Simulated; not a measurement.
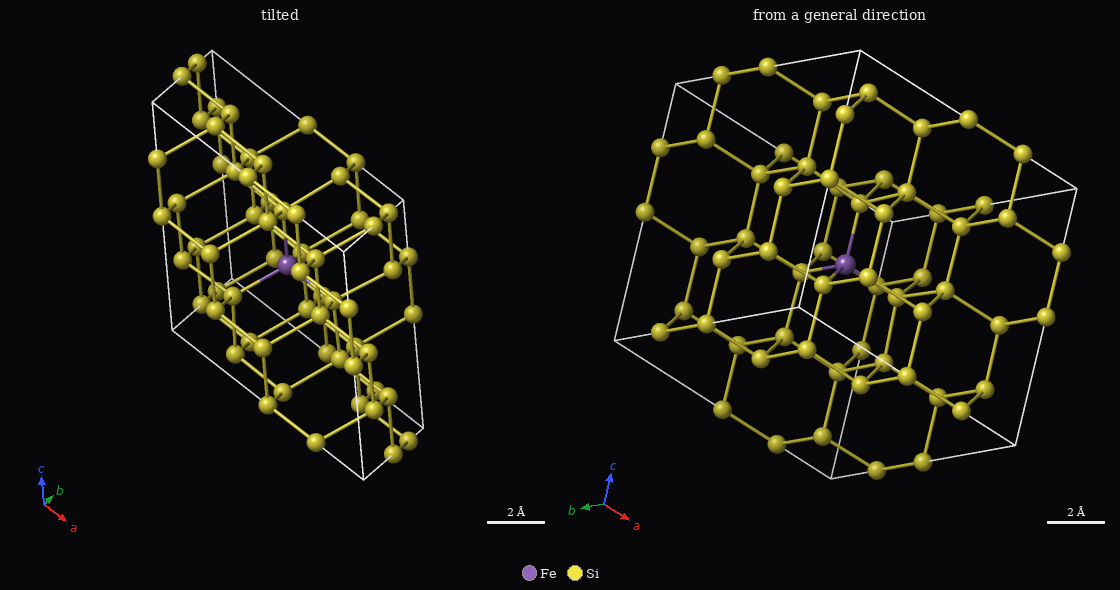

Crystal structure, ball-and-stick style, seen slightly off an axis and from a general direction. Lines trace the edges of the supercell. The host is Si, in a cell of 32 sites, and the cell carries a charge of +1.

Q: What imperfection does the supercell contain?

A: Iron on a silicon site (a substitutional impurity). It is bonded to four Si in a tetrahedral arrangement at about 2.2 Å.

The calculation used DFT PBEsol, scalar-relativistic, plane waves, PAW, with a 420 eV plane-wave basis, 3×3×3 k-mesh, Gaussian smearing of 0.02 eV, collinear spins.

Q: Does the defective cell carry a moment?

A: No net moment in this solution; with an odd number of electrons that comes from partly filled bands.

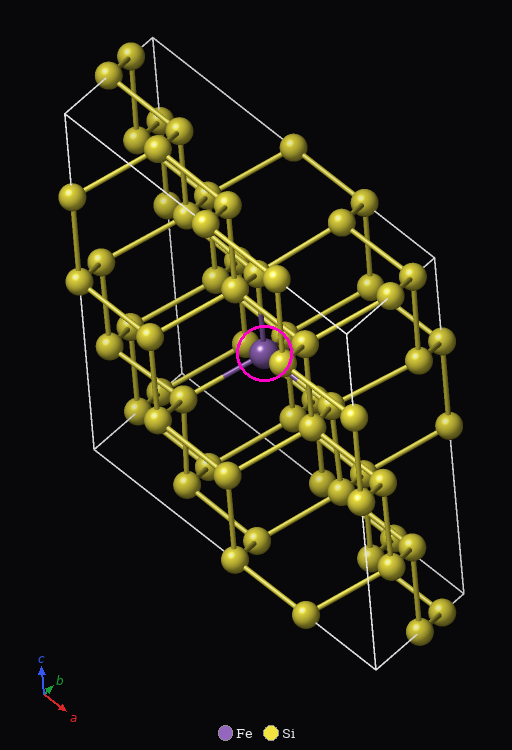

The same cell with a ring at the defect's site.

The atoms were relaxed in the host's cell with DFT PBEsol, scalar-relativistic, plane waves, PAW.

Run time: a run of the PBEsol relaxation behind this (32 atoms in its input) took 62 s of wall time on 4 threads of Arm Neoverse V2, with a peak memory of 1.8 GiB. The machine was shared, and the program was a development build.
